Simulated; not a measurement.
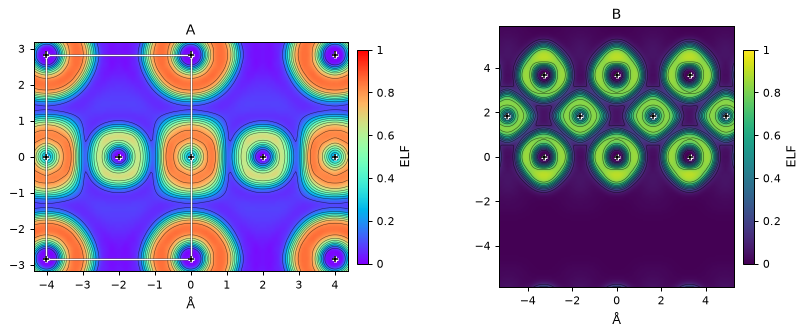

The ELF of 2 systems, each on a plane through atoms (crosses mark nuclei in the plane).

Level of theory: DFT PBE, scalar-relativistic, plane waves, PAW.

System 1: La₂O₃, the (110) plane of the conventional cell. Space group P6/mmm; started from the La2O3 prototype.

```
CELL_PARAMETERS angstrom
6.37111 0.00000 0.00000
-3.18556 5.51754 0.00000
0.00000 0.00000 3.28699
ATOMIC_POSITIONS crystal
La 0.33333 0.66667 0.49998
La 0.66667 0.33333 0.50002
O 0.50003 0.50003 0.00000
O 0.49997 0.00000 0.00000
O 0.00000 0.49997 0.00000
```

System 2: LaTiO₃, the (101) plane of the conventional cell. Space group Pm-3m; started from the perovskite prototype; changed on purpose from its base cell (volume × 1.040); computed pressure about −7 GPa in this cell; the program warned that a starting moment wasn't kept; spin-polarised, but the moments vanished.

```xyz
5
Lattice="4.0056 0.0000 0.0000 0.0000 4.0056 0.0000 0.0000 0.0000 4.0056" Properties=species:S:1:pos:R:3 pbc="T T T"
La    0.0000    0.0000    0.0000
Ti    2.0028    2.0028    2.0028
O     0.0000    2.0028    2.0028
O     2.0028    2.0028    0.0000
O     2.0028    0.0000    2.0028
```

Q: Which map belongs to which system?

A: Panel A is system 2, LaTiO₃: the plane holds La, Ti and O. Ti–O (2.00 Å): the ELF peaks at about 0.85 in the valence shell of O, 0.6 Å from its nucleus, and is about 0.15 at the midpoint (no shared electron pair shows on this line). Panel B is system 1, La₂O₃: the plane holds La and O. La–O (2.47 Å): the ELF is about 0.25 at the midpoint; a closed-shell, largely ionic contact.

Of two timed runs behind this (PBE single point; inputs of 5 atoms), the shorter needed 4.1 s of wall time and the longer 24 s, on 4 threads of AMD EPYC 7R13 (Zen 3) or AMD EPYC 7R43 (Zen 3). Launch command: `dft run input.yaml --threads 4 --pin off --max-ram 8192MiB --backend cpu --events-out ev --progress --plain --runs-dir out`. The hosts were shared, so the times are rough. The program was a development build.
